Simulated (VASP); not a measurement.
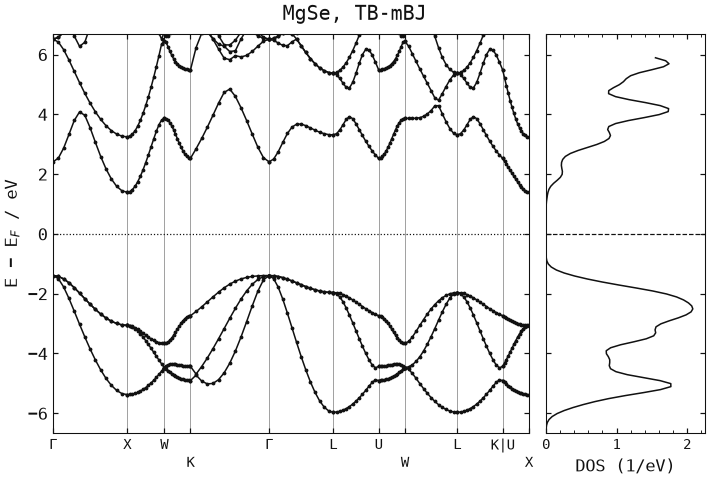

Band structure and density of states. Energies are counted from the Fermi level, put mid-gap where there is a gap. The DOS curve is built from the levels of the k mesh with Gaussians 0.55 eV wide, which also blur the band edges; ripples of that width can come from the mesh.

Question: What lattice type does the k path imply?

Answer: A face-centred cubic lattice: the path Γ–X–W–K–Γ–L–U–W–L–K|U–X runs through the special points of its Brillouin zone.

Calculation on rocksalt MgSe, space group Fm-3m (No. 225), 2 atoms in the primitive cell; cubic a = 5.451 Å.

Computed with VASP 6.6.1: TB-mBJ, VASP PAW PBE potentials, release 64 (Se, Mg), no spin polarisation, no spin-orbit coupling, 8×8×8 k mesh, 520 eV cutoff, Gaussian smearing of 0.02 eV.

Question: Metal, semiconductor or insulator, and what is the gap?

Answer: The material is gapped. The gap along this path is 2.79 eV and indirect, from the valence-band top at Γ to the conduction-band bottom at X; the smallest direct gap is 3.80 eV, at Γ.

Question: What are the direct gaps at K, L and Γ?

Answer: The direct gaps are 5.26 eV at K, 5.27 eV at L and 3.80 eV at Γ.

The PAW data sets were made with another functional. Spin-orbit coupling is left out, which matters for Se. This is a model potential built to give gaps, with no total energy. The cell was derived from a database entry in an earlier step, so it needn't be the measured one.

Timing: the TB-mBJ band structure behind this (2 atoms in its input) took 89 s of wall time on one MPI rank of Intel Xeon Platinum 8488C (Sapphire Rapids). Command: `mpirun -np 1 vasp_std > vasp.out`. The host was shared with other jobs.
